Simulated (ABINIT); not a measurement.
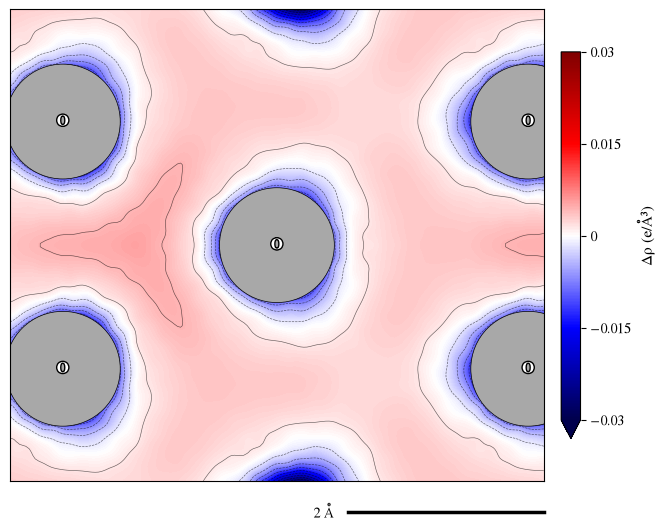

Al2O3. Difference of the valence pseudo-densities of two functionals at the same geometry, on the (111) plane of the calculation cell: PBEsol less PW91.

Space group R-3c.

Both computed with ABINIT (plane waves, PAW), on the same k-point mesh. Grey discs cover the atomic cores.

```
Al O
1.0
     2.38025    1.37424    4.33187
    -2.38025    1.37424    4.33187
     0.00000   -2.74848    4.33187
Al O
4 6
Direct
  0.85216 0.85216 0.85216
  0.64784 0.64784 0.64784
  0.14784 0.14784 0.14784
  0.35216 0.35216 0.35216
  0.05668 0.75000 0.44332
  0.75000 0.44332 0.05668
  0.44332 0.05668 0.75000
  0.94332 0.25000 0.55668
  0.25000 0.55668 0.94332
  0.55668 0.94332 0.25000
```

> What does the difference map show?

Against PW91, PBEsol gives more density in the space between the atoms (+0.003 e/Å³ on average).

Wall times with 10 atoms in the input: PBEsol band structure, 2.9 min; PW91 band structure, 3 min. They ran on one thread of Intel Xeon 6975P-C (Granite Rapids). The times give a sense of scale, and aren't a controlled comparison. The hosts were shared, so the times are rough.
